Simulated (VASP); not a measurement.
**Geometry relaxation, with input and output: Cs3Bi2Br9 (part 2 of 5)**

The same run, continued: Cs3Bi2Br9 (P-3m1, 14 atoms in the cell); Kohn-Sham DFT of a periodic cell, PBE, VASP PAW PBE potentials, recommended, no spin polarisation (VASP 6.6.1); cutoff 600 eV, 6×6×3 k-mesh, Gaussian smearing of 0.03 eV. The structure derives from an entry of the Crystallography Open Database.

Geometry of the input (Å; fractional positions):
```
7.9720  0.0000  0.0000
-3.9860  6.9040  0.0000
0.0000  0.0000  9.8670
Cs 0.6667  0.3333  0.6669
Cs 0.3333  0.6667  0.3331
Cs 0.0000  0.0000  0.0000
Bi 0.6667  0.3333  0.1918
Bi 0.3333  0.6667  0.8082
Br 0.5000  0.5000  0.0000
Br 0.5000  0.0000  0.0000
Br -0.0000  0.5000  0.0000
Br 0.3353  0.1676  0.3394
Br 0.8324  0.1676  0.3394
Br 0.8324  0.6647  0.3394
Br 0.1676  0.3353  0.6606
Br 0.1676  0.8323  0.6606
Br 0.6647  0.8323  0.6606
```

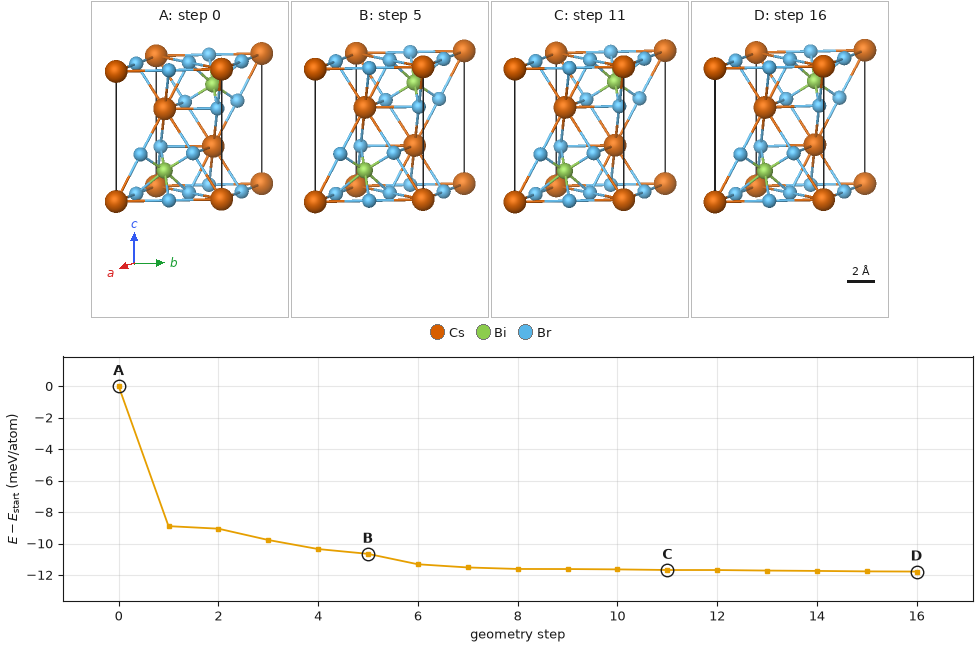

**Figure 1.** Frames of the relaxation (ball-and-stick view of the cell of the calculation, seen slightly off an axis) above the curves, on which the letters mark them (steps are counted from 0).

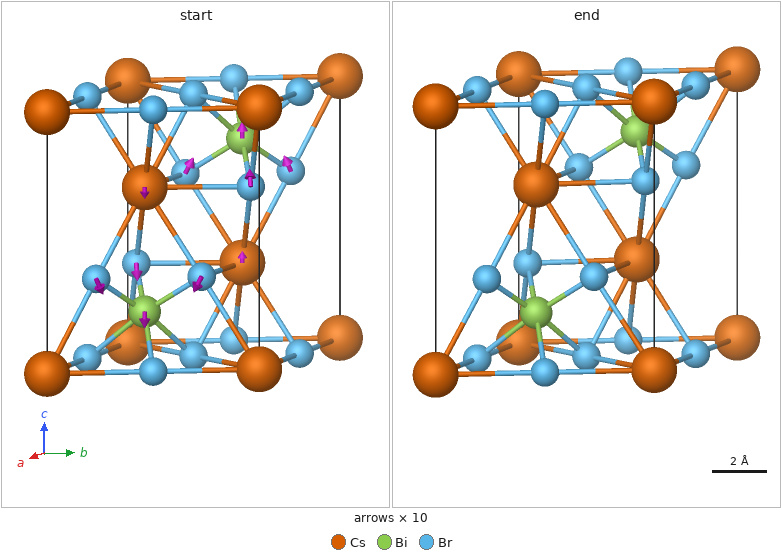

**Figure 2.** Before (left) and after (right) the relaxation, at one scale (ball-and-stick view of the cell of the calculation, seen slightly off an axis). The pink arrows give the displacements (without the part carried along by the change of the cell), magnified 10 times. After 16 geometry steps the energy has fallen by 11.8 meV per atom. Largest force component: 0.34 eV/Å at the start, 0.0087 eV/Å at the end. The largest moves relative to the cell, 0.071 Å, are those of Br9, Br10, Br11, Br12, Br13 and Br14. By element the largest moves are Br 0.071 Å, Bi 0.064 Å, Cs 0.045 Å. The volume changes by +8.8 %, with a = b 7.972 → 8.212 Å (+3.0 %), c 9.867 → 10.117 Å (+2.5 %). Distances before and after: Cs1–Br6 4.012 → 4.157 Å, Cs1–Br12 3.987 → 4.106 Å, Cs1–Br10 3.959 → 4.062 Å, Cs3–Br10 4.071 → 4.148 Å. The space group stays P-3m1 (No. 164). (Atoms are counted from 1 in the order of the input.)

**Parts of OUTCAR**
```
SYSTEM = Cs3Bi2Br9
   EDIFF = 1E-6
   EDIFFG = -0.01
   ENCUT = 600
   GGA = PE
   IBRION = 2
   ISIF = 3
   ISMEAR = 0
   LASPH = .TRUE.
   LREAL = .FALSE.
   NELM = 80
   NSW = 90
   PREC = Accurate

 ion  position               nearest neighbor table
   1  0.667  0.333  0.667-
   2  0.333  0.667  0.333-
   3  0.000  0.000  0.000-
   4  0.667  0.333  0.192-  10 2.71   9 2.71  11 2.71   8 2.98   7 2.98   6 2.98
   5  0.333  0.667  0.808-  13 2.71  14 2.71  12 2.71   8 2.98   7 2.98   6 2.98
   6  0.500  0.500  0.000-   4 2.98   5 2.98
   7  0.500  0.000  0.000-   4 2.98   5 2.98
   8  0.000  0.500  0.000-   4 2.98   5 2.98
   9  0.335  0.168  0.339-   4 2.71
  10  0.832  0.168  0.339-   4 2.71
  11  0.832  0.665  0.339-   4 2.71
  12  0.168  0.335  0.661-   5 2.71
  13  0.168  0.832  0.661-   5 2.71
  14  0.665  0.832  0.661-   5 2.71

  LATTYP: Found a hexagonal cell.
 ALAT       =     7.9720000000
 C/A-ratio  =     1.2377069744

  Lattice vectors:

 A1 = (   7.9720000000,   0.0000000000,   0.0000000000)
 A2 = (  -3.9860000000,   6.9039545190,   0.0000000000)
 A3 = (   0.0000000000,   0.0000000000,   9.8670000000)

Analysis of symmetry for initial positions (statically):
=====================================================================
 Subroutine PRICEL returns:
 Original cell was already a primitive cell.

 Routine SETGRP: Setting up the symmetry group for a
 hexagonal supercell.

 Subroutine GETGRP returns: Found 12 space group operations
 (whereof 12 operations were pure point group operations)
 out of a pool of 24 trial point group operations.

The static configuration has the point symmetry D_3d.

Analysis of symmetry for dynamics (positions and initial velocities):
=====================================================================
 Subroutine PRICEL returns:
 Original cell was already a primitive cell.

 Routine SETGRP: Setting up the symmetry group for a
 hexagonal supercell.

 Subroutine GETGRP returns: Found 12 space group operations
 (whereof 12 operations were pure point group operations)
 out of a pool of 24 trial point group operations.

The dynamic configuration has the point symmetry D_3d.

 Subroutine INISYM returns: Found 12 space group operations
 (whereof 12 operations are pure point group operations),
 and found     1 'primitive' translations

----------------------------------------------------------------------------------------

                                     Primitive cell

  volume of cell :     543.0632

  direct lattice vectors                    reciprocal lattice vectors
     7.972000000  0.000000000  0.000000000     0.125439037  0.072422262  0.000000000
    -3.986000000  6.903954519  0.000000000     0.000000000  0.144844523  0.000000000
     0.000000000  0.000000000  9.867000000     0.000000000  0.000000000  0.101347927

  length of vectors
     7.972000000  7.972000000  9.867000000     0.144844523  0.144844523  0.101347927

  position of ions in fractional coordinates (direct lattice)
     0.666666667  0.333333333  0.666900000
     0.333333333  0.666666667  0.333100000
     0.000000000  0.000000000  0.000000000
     0.666666667  0.333333333  0.191800000
     0.333333333  0.666666667  0.808200000
     0.500000000  0.500000000  0.000000000
     0.500000000  0.000000000  0.000000000
     0.000000000  0.500000000  0.000000000
     0.335300000  0.167650000  0.339400000
     0.832350000  0.167650000  0.339400000
     0.832350000  0.664700000  0.339400000
     0.167650000  0.335300000  0.660600000
     0.167650000  0.832350000  0.660600000
     0.664700000  0.832350000  0.660600000

  ion indices of the primitive-cell ions
   primitive index   ion index
                 1           1
                 2           2
                 3           3
                 4           4
                 5           5
                 6           6
                 7           7
                 8           8
                 9           9
                10          10
                11          11
                12          12
                13          13
                14          14

----------------------------------------------------------------------------------------

 KPOINTS: k-points

Automatic generation of k-mesh.
 Grid dimensions read from file:
 generate k-points for:    6    6    3

 Generating k-lattice:

  Cartesian coordinates                     Fractional coordinates (reciprocal lattice)
     0.020906506  0.012070377  0.000000000     0.166666667  0.000000000  0.000000000
     0.000000000  0.024140754  0.000000000     0.000000000  0.166666667  0.000000000
     0.000000000  0.000000000  0.033782642     0.000000000  0.000000000  0.333333333

  Length of vectors
     0.024140754  0.024140754  0.033782642

  Shift w.r.t. Gamma in fractional coordinates (k-lattice)
     0.000000000  0.000000000  0.000000000

 Subroutine IBZKPT returns following result:
 ===========================================

 Found     17 irreducible k-points:

 Following reciprocal coordinates:
            Coordinates               Weight
  0.000000  0.000000  0.000000      1.000000
  0.166667  0.000000  0.000000      6.000000
  0.333333  0.000000  0.000000      6.000000
  0.500000  0.000000  0.000000      3.000000
  0.166667  0.166667  0.000000      6.000000
  0.333333  0.166667  0.000000     12.000000
  0.333333  0.333333  0.000000      2.000000
  0.000000  0.000000  0.333333      2.000000
  0.166667  0.000000  0.333333      6.000000
  0.000000  0.166667  0.333333      6.000000
  0.333333  0.000000  0.333333      6.000000
  0.000000  0.333333  0.333333      6.000000
  0.500000  0.000000  0.333333      6.000000
  0.166667  0.166667  0.333333     12.000000
  0.333333  0.166667  0.333333     12.000000
 -0.166667  0.500000  0.333333     12.000000
  0.333333  0.333333  0.333333      4.000000
   k-points           NKPTS =     17   k-points in BZ     NKDIM =     17   number of bands    NBANDS=     72
   number of dos      NEDOS =    301   number of ions     NIONS =     14
   total plane-waves  NPLWV = 327680
   dimension x,y,z NGX =    64 NGY =   64 NGZ =   80
   dimension x,y,z NGXF=   128 NGYF=  128 NGZF=  160
   ions per type =               3   2   9
   NGX,Y,Z   is equivalent  to a cutoff of  13.35, 13.35, 13.48 a.u.
   NGXF,Y,Z  is equivalent  to a cutoff of  26.69, 26.69, 26.96 a.u.
 SYSTEM =  Cs3Bi2Br9
   PREC   = accura    normal or accurate (medium, high low for compatibility)
   ISTART =      0    job   : 0-new  1-cont  2-samecut
   ICHARG =      2    charge: 1-file 2-atom 10-const
   ISPIN  =      1    spin polarized calculation?
   LNONCOLLINEAR =      F non collinear calculations
   LSORBIT =      F    spin-orbit coupling
   LASPH  =      T    aspherical Exc in radial PAW
   ENCUT  =  600.0 eV  44.10 Ry    6.64 a.u.  15.92 15.92 19.71*2*pi/ulx,y,z
   NELM   =     80;   NELMIN=  2; NELMDL= -5     # of ELM steps
   EDIFF  = 0.1E-05   stopping-criterion for ELM
   LREAL  =      F    real-space projection
   EDIFFG = -.1E-01   stopping-criterion for IOM
   NSW    =     90    number of steps for IOM
   IBRION =      2    ionic relax: 0-MD 1-quasi-New 2-CG
   NFREE  =      1    steps in history (QN), initial steepest desc. (CG)
   ISIF   =      3    stress and relaxation
   ISYM   =      2    0-nonsym 1-usesym 2-fastsym
   POTIM  = 0.5000    time-step for ionic-motion
   TEBEG  =    0.0;   TEEND  =   0.0 temperature during run
   PSTRESS=    0.0 pullay stress
   NELECT =     120.0000    total number of electrons
   NUPDOWN=      -1.0000    fix difference up-down
   EMIN   =  10.00;   EMAX   =-10.00  energy-range for DOS
   EFERMI =   0.00;   METHOD = LEGACY
   ISMEAR =     0;   SIGMA  =   0.03  broadening in eV -4-tet -1-fermi 0-gaus
   EFERMI_NEDOS =   21; number of points for ismear=-14 and -15
   IALGO  =     38    algorithm
   IMIX   =      4    mixing-type and parameters
     AMIX     =   0.40;   BMIX     =  1.00
     AMIX_MAG =   1.60;   BMIX_MAG =  1.00
  volume/ion in A,a.u.               =      38.79       261.77
  Fermi-wavevector in a.u.,A,eV,Ry     =   0.989734  1.870326 13.327904  0.979573
  Thomas-Fermi vector in A             =   2.121354
   LORBIT       =      0    0 simple, 1 ext, 2 COOP (PROOUT), +10 PAW based schemes
   GGA     = PE    functional components
   LHFCALC =     F    Hartree Fock is set to
   AEXX    =    0.0000 exact exchange contribution
   IVDW    =     0    specifies the selected vdW correction
   LEPSILON=     F    determine dielectric tensor
   LRPA    =     F    only Hartree local field effects (RPA)
 conjugate gradient relaxation of ions
 non-spin polarized calculation
 Gauss-broadening in eV      SIGMA  =   0.03
  energy-cutoff  :      600.00
  volume of cell :      543.06
 maximum number of plane-waves:     18168
   NGX = 31   NGY = 31   NGZ = 39

--------------------------------------- Ionic step        1  -------------------------------------------

 number of electron     119.9999997 magnetization

 Free energy of the ion-electron system (eV)
  ---------------------------------------------------
  ext. energy  EPLUGINS =         0.00000000
  ---------------------------------------------------
  free energy    TOTEN  =       -42.74828703 eV

  energy without entropy =      -42.74828703  energy(sigma->0) =      -42.74828703

------------------------ aborting loop because EDIFF is reached ----------------------------------------

  FORCE on cell =-STRESS in cart. coord.  units (eV):
  Direction    XX          YY          ZZ          XY          YZ          ZX
  --------------------------------------------------------------------------------------
  -------------------------------------------------------------------------------------
  Total        5.0908878      5.0908878      4.7258801      0.0000000      0.0000000      0.0000000
  in kB       15.0194410     15.0194410     13.9425734      0.0000000      0.0000000      0.0000000
  external PRESSURE =      14.6604851 kB  Pullay stress =       0.0000000 kB

 VOLUME and BASIS-vectors are now :
 -----------------------------------------------------------------------------
  energy-cutoff  :      600.00
  volume of cell :      543.06
      direct lattice vectors                 reciprocal lattice vectors
     7.972000000  0.000000000  0.000000000     0.125439037  0.072422262  0.000000000
    -3.986000000  6.903954519  0.000000000     0.000000000  0.144844523  0.000000000
     0.000000000  0.000000000  9.867000000     0.000000000  0.000000000  0.101347927

 POSITION                                       TOTAL-FORCE (eV/Angst)
 -----------------------------------------------------------------------------------
      3.98600      2.30132      6.58030         0.000000      0.000000     -0.006965
     -0.00000      4.60264      3.28670         0.000000      0.000000      0.006965
      0.00000      0.00000      0.00000         0.000000      0.000000     -0.000000
      3.98600      2.30132      1.89249         0.000000      0.000000     -0.340697
     -0.00000      4.60264      7.97451         0.000000      0.000000      0.340697
      1.99300      3.45198      0.00000         0.000000      0.000000     -0.000000
      3.98600      0.00000      0.00000         0.000000      0.000000     -0.000000
     -1.99300      3.45198      0.00000         0.000000      0.000000     -0.000000
      2.00476      1.15745      3.34886        -0.248928     -0.143719      0.157935
      5.96724      1.15745      3.34886         0.248928     -0.143719      0.157935
      3.98600      4.58906      3.34886         0.000000      0.287437      0.157935
      0.00000      2.31490      6.51814         0.000000     -0.287437     -0.157935
     -1.98124      5.74651      6.51814        -0.248928      0.143719     -0.157935
      1.98124      5.74651      6.51814         0.248928      0.143719     -0.157935
 -----------------------------------------------------------------------------------
    total drift:                               -0.000000      0.000000     -0.000000

  FREE ENERGIE OF THE ION-ELECTRON SYSTEM (eV)
  ---------------------------------------------------
  free  energy   TOTEN  =       -42.7482870276 eV

  energy  without entropy=      -42.7482870276  energy(sigma->0) =      -42.74828703

--------------------------------------- Ionic step        2  -------------------------------------------

 number of electron     120.0000007 magnetization

------------------------ aborting loop because EDIFF is reached ----------------------------------------

  FORCE on cell =-STRESS in cart. coord.  units (eV):
  Direction    XX          YY          ZZ          XY          YZ          ZX
  --------------------------------------------------------------------------------------
  -------------------------------------------------------------------------------------
  Total       -0.1318119     -0.1318119     -0.2390615     -0.0000000      0.0000000      0.0000000
  in kB       -0.3695676     -0.3695676     -0.6702690     -0.0000000      0.0000000      0.0000000
  external PRESSURE =      -0.4698014 kB  Pullay stress =       0.0000000 kB

 VOLUME and BASIS-vectors are now :
 -----------------------------------------------------------------------------
  energy-cutoff  :      600.00
  volume of cell :      571.44
      direct lattice vectors                 reciprocal lattice vectors
     8.111850484  0.000000000  0.000000000     0.123276434  0.071173682 -0.000000000
    -4.055925242  7.025068591  0.000000000     0.000000000  0.142347365 -0.000000000
     0.000000000  0.000000000 10.027683389     0.000000000 -0.000000000  0.099723930

 POSITION                                       TOTAL-FORCE (eV/Angst)
```

Run time: the PBE cell relaxation behind this (14 atoms in its input) took 42 min (wall time) on 4 MPI ranks of Intel Xeon Platinum 8488C (Sapphire Rapids). Launch command: `mpirun -np 4 vasp_std > vasp.out`. The host was shared, so the time is rough.
